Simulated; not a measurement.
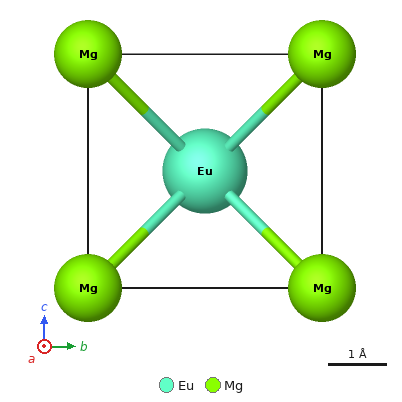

Crystal structure, ball-and-stick style, seen along the a axis. The box is the conventional unit cell; atoms on or close to its faces, edges and corners are drawn wherever they repeat.

Cell constants: a = 4.041 Å, b = 4.041 Å, c = 4.041 Å, α = 90.00°, β = 90.00°, γ = 90.00°.

Sticks join Eu–Mg up to 3.92 Å (cut-off distances).

The composition is EuMg.

What are the neighbours of Eu?

Answer. Eight Mg in a cubic arrangement at about 3.5 Å.

Describe the bonded network.

Answer. The bonds build a three-dimensional framework.

The model was built from a structure listed in the Materials Project. Earlier steps of the study may have refined or changed the cell and positions. It went into a calculation with the program.

The run behind this (2 atoms in its input) took 7.6 s on 3 threads of Arm Neoverse V2, with a peak memory of 0.49 GiB. The host was shared, so the time is rough. The program was a development build.
